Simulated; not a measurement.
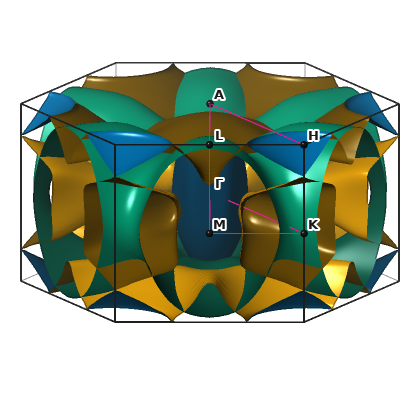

A computed Fermi surface in the first Brillouin zone. Each colour is one band. The brighter face of a sheet looks towards empty states.

Question: Which Bravais lattice has this zone?

Answer: Hexagonal.

Question: What do the sheets look like?

Answer: The blue sheet: one hole pocket centred at Γ (2.6 % of the zone) and two hole pockets centred at H (each 1.5 % of the zone).
The yellow sheet: two electron pockets centred at K (each 8.1 % of the zone) and an open sheet between a empty part that runs through the repeated zones in all directions and a filled one that does so in two.
The teal sheet: an open sheet between a empty part that runs through the repeated zones in all directions and a filled one that does so in two.
A pocket cut by a face of the zone is counted once with the part on the opposite face.

The surface was computed for MnSe (P6_3/mmc); other compounds with the same structure and electron count can look alike.

Computed with DFT PBEsol, scalar-relativistic, plane waves, PAW; levels and slopes on a dense k mesh at the converged density. Collinear spin polarisation. k mesh for the levels: 30×30×18. Unrelaxed database geometry (residual pressure −5 GPa). The cell comes from a database of computed structures, not from a measurement.

Without a Hubbard term a metal in such a compound can be an artefact; the real solid may be a magnetic insulator. The run ends with a net moment of 8.6 μB a cell, the order reached from its starting moments, not necessarily the lowest. Spin-orbit coupling is left out; with Se it can split, shift or remove sheets. Necks and pockets thinner than about two mesh steps aren't resolved, so separate pockets may in truth be joined.

The run behind this (4 atoms in its input) took 3.5 min of wall time on one thread of Arm Neoverse V2, with a peak memory of 2.1 GiB. Launch command: `dft run input.yaml --threads 1 --pin off --max-ram 3072MiB --backend cpu --events-out ev --progress --plain --runs-dir out`. The host was shared with other jobs. The program was a development build.
